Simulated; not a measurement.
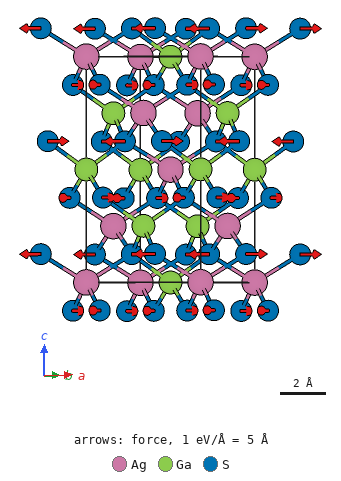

Starting geometry of solid GaAgS2 (set up in I-42d) with the computed forces as red arrows. Style: ball-and-stick. Shown: the conventional cell (2 times the calculation's cell), from a free direction. Lengths and directions refer to the drawn axes.

The start goes back to a measured structure.

Computed with DFT, PAW plane waves, PBE. Settings: plane-wave cutoff 420 eV; k-point mesh 5 × 5 × 5; occupations fermi dirac; smearing width 0.1 eV; no spin polarisation; cell and atoms relaxed; at most 60 steps.

What follows when this structure is relaxed?

It isn't relaxed: the largest force vector, on S atoms, is 0.22 eV/Å. The atoms end up moving mostly along the starting forces (cosine between the two patterns 1.00). After 3 accepted moves (4 points after the start) the energy has fallen by 20.5 meV per atom. The largest force component goes from 0.22 to 0.00086 eV/Å. Pressure: 4.37 GPa at the start and 0.00 GPa at the end. The SCF was repeated once at an unchanged geometry on a basis and grid sized afresh for the cell, which shifted the energy by 0.3 meV per atom at most. The largest moves relative to the cell, 0.035 Å, are those of S atoms. Ga and Ag stay in place. The drawn cell changes as follows: a = b 5.705 → 5.773 Å (+1.2 %), c 10.192 → 10.625 Å (+4.3 %); the volume changes by +6.8 %. Some distances before and after: Ag–S 2.492 → 2.564 Å, Ga–S 2.287 → 2.318 Å. Bond angles that change, for instance: S–Ga–S 112.3° → 110.1°, Ga–S–Ga 113.4° → 115.6°. The space group stays I-42d (No. 122).

The run behind this (8 atoms in its input) took 82 s of wall time on 2 threads of Arm Neoverse V1. Launch command: `dft run input.yaml --threads 2 --pin off --max-ram 3584MiB --backend cpu --events-out ev --progress --plain --runs-dir out`. The host was shared, and the program was a development build.
